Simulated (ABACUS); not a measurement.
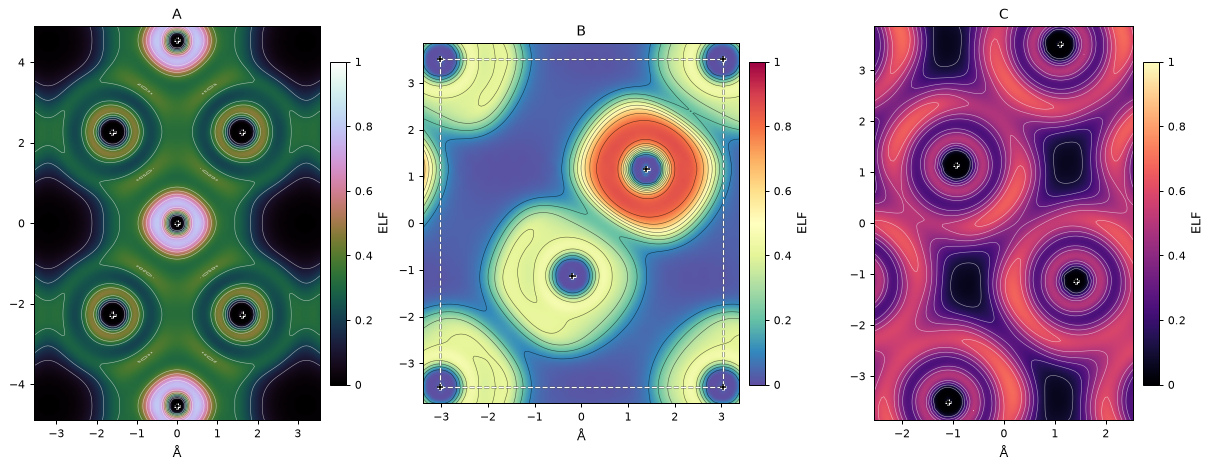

The ELF of 3 systems, each on a plane through atoms (crosses mark nuclei in the plane).

Theory: Kohn-Sham DFT of a periodic cell, PBE, PseudoDojo NC SR 0.4.1 PBE standard in ABACUS.

System 1: Sn₂Pt, the (101) plane of the conventional cell. Space group Fm-3m; computed pressure about 7 GPa in this cell.

System 2: Te, the (101̄) plane of the conventional cell. Space group P1; a structure from a database of computed crystals, not necessarily the ambient phase; changed on purpose from its base cell (atoms moved at random by about 0.05 A).

```yaml
crystal:
  lattice:
    - [0.00000, -4.29641, 0.00000]
    - [-3.82029, 2.14820, 0.00000]
    - [0.09429, 0.00000, -5.97609]
  atoms:
    - { symbol: Te, position: [0.99808, 0.99898, 0.99477] }
    - { symbol: Te, position: [0.69548, 0.38439, 0.66165] }
    - { symbol: Te, position: [0.31962, 0.62331, 0.33749] }
```

System 3: Tl₂S, the (110) plane of the conventional cell. Space group P1; changed on purpose from its base cell (atoms moved at random by about 0.05 A); not relaxed (largest force 0.6 eV/Å); computed pressure about 5 GPa in this cell.

### Match each panel to its system.

Panel A is system 1, Sn₂Pt: the plane holds Pt and Sn. Sn–Pt (2.78 Å): the ELF is about 0.40 at the midpoint. Panel B is system 3, Tl₂S: the plane holds Tl and S. Tl–S (2.78 Å): the ELF peaks at about 0.85 in the valence shell of S, 0.8 Å from its nucleus, and drops to about 0.20 between the two atoms. Panel C is system 2, Te: the plane holds Te. Te–Te (3.12 Å): the ELF peaks at about 0.65 between the atoms.

Cost: 3 timed runs behind this (PBE single point; inputs of 3 atoms) took 27 s to 3 min of wall time each, on 4 MPI ranks of Intel Xeon Platinum 8259CL (Skylake/Cascade Lake) or Intel Xeon Platinum 8488C (Sapphire Rapids). Launch command: `OMP_NUM_THREADS=1 mpirun -np 4 abacus > log`. The hosts were shared, so the times are rough.
